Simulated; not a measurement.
Consider Cs₂InAgCl₆.

Input

```
crystal:
  lattice:
    - [0.0, 5.2345, 5.2345]
    - [5.2345, 0.0, 5.2345]
    - [5.2345, 5.2345, 0.0]
  atoms:
    - { symbol: Cs, position: [0.75, 0.75, 0.75] }
    - { symbol: Cs, position: [0.25, 0.25, 0.25] }
    - { symbol: In, position: [0.0, 0.0, 0.0] }
    - { symbol: Ag, position: [0.5, 0.5, 0.5] }
    - { symbol: Cl, position: [0.76021, 0.76021, 0.23979] }
    - { symbol: Cl, position: [0.23979, 0.23979, 0.76021] }
    - { symbol: Cl, position: [0.76021, 0.23979, 0.76021] }
    - { symbol: Cl, position: [0.23979, 0.76021, 0.76021] }
    - { symbol: Cl, position: [0.23979, 0.76021, 0.23979] }
    - { symbol: Cl, position: [0.76021, 0.23979, 0.23979] }
hamiltonian:
  xc: pbesol
  pseudopotentials: { kind: paw }
kpoints:
  mp_grid: { grid: [4, 4, 4] }
scf:
  occupations: { method: fermi_dirac, width: 0.05 }
output:
  forces: true
  stress: true
  eigenvalues: true
  write_density: true
  write_potential: true
  elf: true
  volumetric_format: npy
relax:
  f_tol: 0.01
  max_steps: 40
  cell: { stress_tol: 0.05 }
```

Launched as:

```sh
dft run input.yaml --threads 4 --pin off --max-ram 11264MiB --backend cpu --events-out ev --progress --plain --runs-dir out
```

Below, planes, directions and counts refer to the conventional cell (a = 10.38 Å, b = 10.38 Å, c = 10.38 Å, α = 90.00°, β = 90.00°, γ = 90.00°).

The fields are those of the run's last geometry, not of the input's.

Space group Fm-3m.

Level of theory: Kohn-Sham DFT of a periodic cell, PBEsol, built-in PAW.

Predict the valence pseudo-density and electron localisation function between the atoms.

Answer. In–Cl (2.53 Å): ρ is about 0.39 e/Å³ halfway; the ELF peaks at about 0.85 in the valence shell of Cl, 0.8 Å from its nucleus, and is about 0.30 at the midpoint.
Ag–Cl (2.66 Å): ρ is about 0.28 e/Å³ halfway; the ELF peaks at about 0.85 in the valence shell of Cl, 0.7 Å from its nucleus, and drops to about 0.10 between the two atoms: no shared electron pair shows on this line.
Cs–Cl (3.67 Å): ρ at the midpoint is about 0.05 e/Å³; the ELF is about 0.05 at the midpoint; a closed-shell, largely ionic contact.

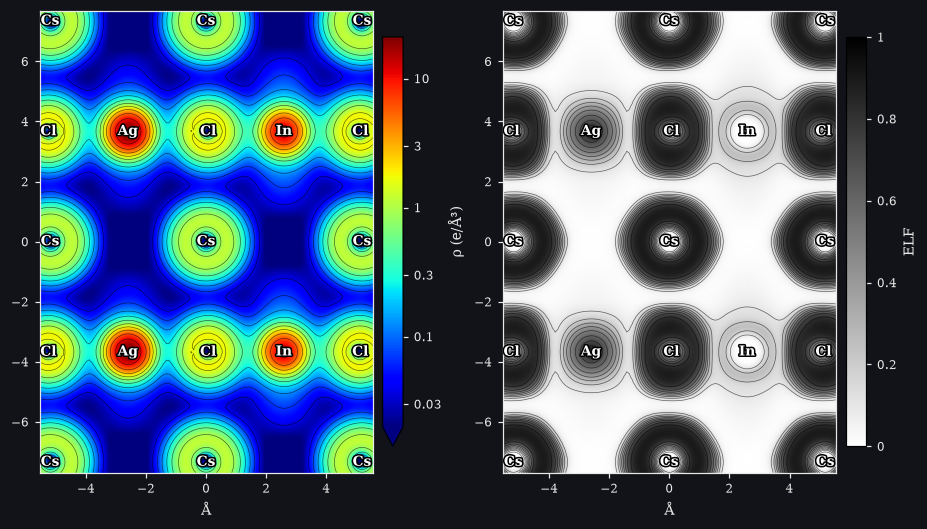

Computed valence pseudo-density and electron localisation function on the (101) plane of the conventional cell, in this order. 

The PBEsol cell relaxation behind this (10 atoms in its input) needed 14 s of wall time on 4 threads of Arm Neoverse V2, with a peak memory of 0.83 GiB. The host was shared, and the program was a development build.
